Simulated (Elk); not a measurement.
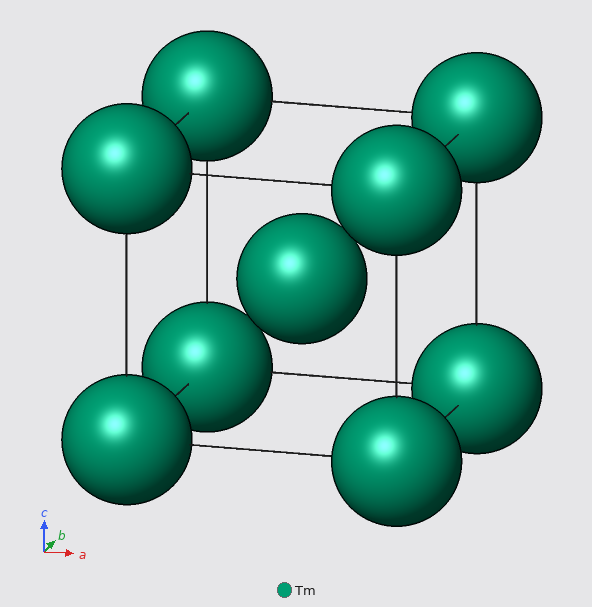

Spheres-only representation of a periodic structure, projected slightly off an axis. One conventional unit cell is framed, with atoms on its boundary repeated.

Edges and angles: a = 3.94 Å, b = 3.94 Å, c = 3.94 Å, α = 90.00°, β = 90.00°, γ = 90.00°.

> How many atoms are there in one cell?

2 (thulium), counting shared atoms by their share.

> Which Bravais lattice does it have?

Body-centred cubic.

> Name the space group.

Im-3m (No. 229), with Tm on 2a.

> Which prototype does it follow?

Body-centred cubic (W type).

Starting structure: a structure listed in the Materials Project. Earlier steps of the study may have refined or changed the cell and positions. It was the input of a calculation with Elk.

Cost: the Elk run behind this took 30 s (wall time) on one thread (processor not recorded). The command was `OMP_NUM_THREADS=1 elk`.
